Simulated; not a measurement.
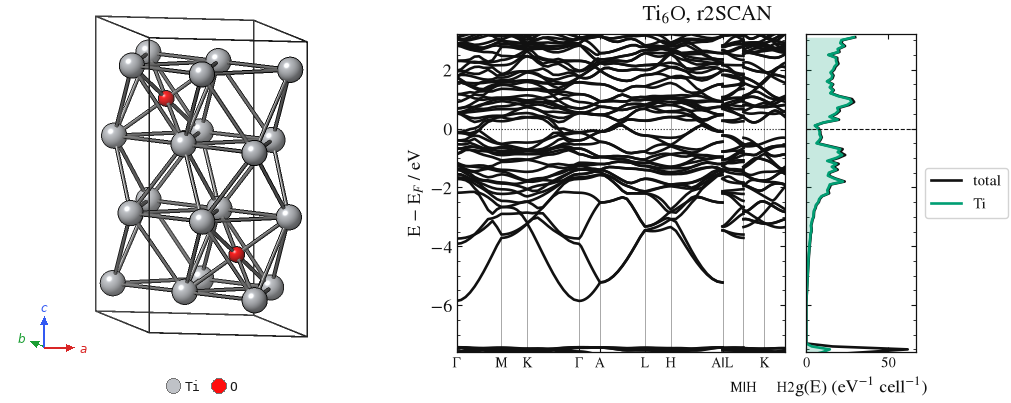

Band structure and density of states, beside the structure. Energies are counted from the Fermi level. The partial curves are projected on Löwdin-orthogonalised atomic shells.

The input:

```
crystal:
  lattice:
    - [5.1033119586, 0.0, 0.0]
    - [-2.5516559793, 4.4195977996, 0.0]
    - [0.0, 0.0, 9.4473587594]
  atoms:
    - { symbol: Ti, position: [0.6683003349, 1.0050531805, 0.1190317973] }
    - { symbol: Ti, position: [-0.0050531805, 0.6632471545, 0.1190317973] }
    - { symbol: Ti, position: [0.3367528455, 0.3316996651, 0.1190317973] }
    - { symbol: Ti, position: [1.0050531805, 0.6683003349, 0.6190317973] }
    - { symbol: Ti, position: [0.6632471545, -0.0050531805, 0.6190317973] }
    - { symbol: Ti, position: [0.3316996651, 0.3367528455, 0.6190317973] }
    - { symbol: Ti, position: [0.3316996651, -0.0050531805, 0.8809682027] }
    - { symbol: Ti, position: [1.0050531805, 0.3367528455, 0.8809682027] }
    - { symbol: Ti, position: [0.6632471545, 0.6683003349, 0.8809682027] }
    - { symbol: Ti, position: [-0.0050531805, 0.3316996651, 0.3809682027] }
    - { symbol: Ti, position: [0.3367528455, 1.0050531805, 0.3809682027] }
    - { symbol: Ti, position: [0.6683003349, 0.6632471545, 0.3809682027] }
    - { symbol: O, position: [0.3333333333, 0.6666666667, 0.75] }
    - { symbol: O, position: [0.6666666667, 0.3333333333, 0.25] }
basis:
  ecutwfc: 500
kpoints:
  mp_grid: { grid: [12, 12, 4] }
  band_path:
    path:
      - [[0.0, 0.0, 0.0], [0.5, 0.0, 0.0], [0.33333333, 0.33333333, 0.0], [0.0, 0.0, 0.0], [0.0, 0.0, 0.5], [0.5, 0.0, 0.5], [0.33333333, 0.33333333, 0.5], [0.0, 0.0, 0.5]]
      - [[0.5, 0.0, 0.5], [0.5, 0.0, 0.0]]
      - [[0.33333333, 0.33333333, 0.5], [0.33333333, 0.33333333, 0.0], [0.33333333, 0.33333333, -0.5]]
    npoints: 10
hamiltonian:
  xc: r2scan
scf:
  occupations: { method: gaussian, width: 0.1 }
  n_extra_bands: 35
output:
  forces: true
  stress: true
  eigenvalues: true
  populations: true
  dos: { projected: true, de: 0.02, nscf_kmesh: { grid: [18, 18, 6] } }
  bader: false
  write_density: true
  write_potential: true
  elf: true
  volumetric_format: npy
```

Command:
```bash
dft run input.yaml --threads 4 --pin off --max-ram 10240MiB --backend cpu --events-out ev --progress --plain --runs-dir out
```

**Metal, semiconductor or insulator?**

A metal: 4 bands cross the Fermi level along this path.

**Which levels at K lie nearest to the Fermi level?**

At K the nearest levels lie 0.48 eV below and 0.38 eV above the Fermi level.

**What is the density of states at the Fermi level?**

The density of states at the Fermi level isn't well fixed here: it changes fast, and within 0.3 eV it runs from 5.5 to 20 per eV and cell.

Time and hardware: the r2SCAN single point behind this (14 atoms in its input) took 2.2 min of wall time on 4 threads of Intel Xeon Platinum 8488C (Sapphire Rapids), with a peak memory of 3.9 GiB. The host was shared, so the time is rough. The program was a development build.
